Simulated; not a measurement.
The coordinates of a crystal:

```
Ti Al
1.0
     6.46356    0.00000    0.00000
     0.00000    6.46356    0.00000
     0.00000    0.00000    6.46356
Ti Al
12 4
Direct
  0.25000 0.25000 0.75000
  0.25000 0.75000 0.75000
  0.00000 0.00000 0.00000
  0.25000 0.75000 0.25000
  0.25000 0.25000 0.25000
  0.00000 0.50000 0.50000
  0.75000 0.25000 0.25000
  0.75000 0.75000 0.25000
  0.50000 0.00000 0.50000
  0.75000 0.75000 0.75000
  0.75000 0.25000 0.75000
  0.50000 0.50000 0.00000
  0.50000 0.00000 0.00000
  0.50000 0.50000 0.50000
  0.00000 0.00000 0.50000
  0.00000 0.50000 0.00000
```

What does this file describe?

It has the composition Ti3Al. The symmetry is that of Fm-3m (No. 225), on a face-centred cubic lattice. The prototype is D0₃ (BiF₃ or Fe₃Al type). In the cell are 12 Ti, 4 Al, which makes 4 formula units. Al is surrounded by eight Ti in a cubic arrangement at 2.80 Å. Ti takes two kinds of site: 8c with four Ti and four Al in a cubic arrangement (2.80 Å to Ti, 2.80 Å to Al); 4a with eight Ti in a cubic arrangement at 2.80 Å. Some metal-metal contacts may not be counted. The bonds build a three-dimensional framework.

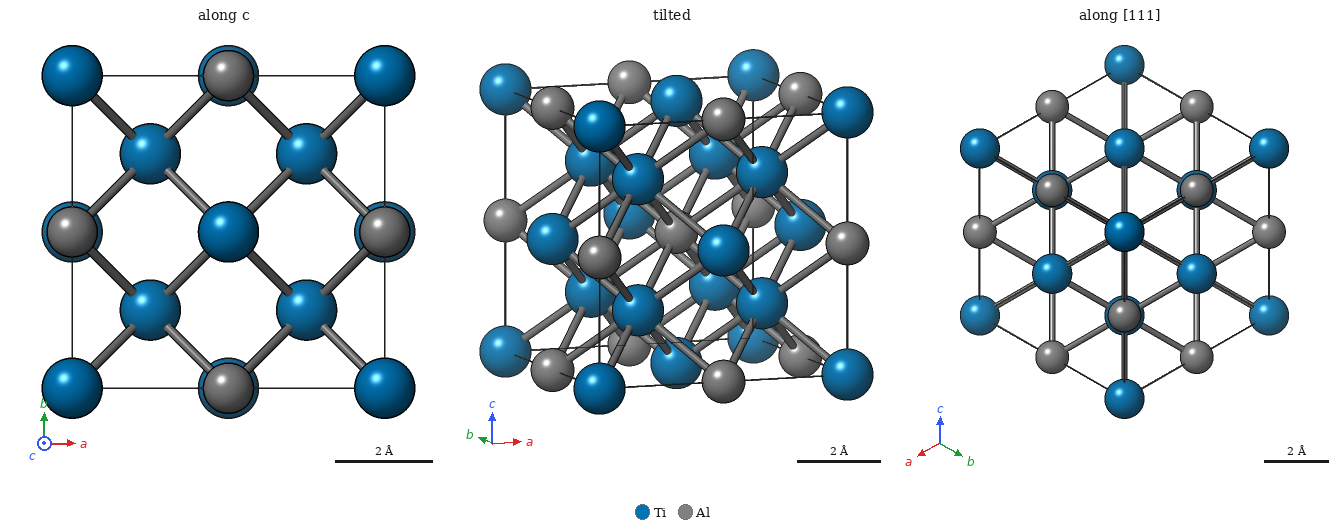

View along the c axis, slightly off an axis and along [111], drawn as a ball-and-stick model. Atoms at the boundary of the conventional unit cell (the box) are drawn once for each face, edge or corner they touch.

Origin of the cell: a structure listed in the Materials Project. Earlier steps of the study may have refined or changed the cell and positions. A calculation with the program used it as input.

Timing: the PBE single point behind this (4 atoms in its input) needed 1.6 s of wall time on one thread of Arm Neoverse V2, with a peak memory of 0.32 GiB. Command: `dft run input.yaml --threads 1 --pin off --max-ram 2560MiB --backend cpu --events-out ev --progress --plain --runs-dir out`. The host was shared, and the program was a development build.
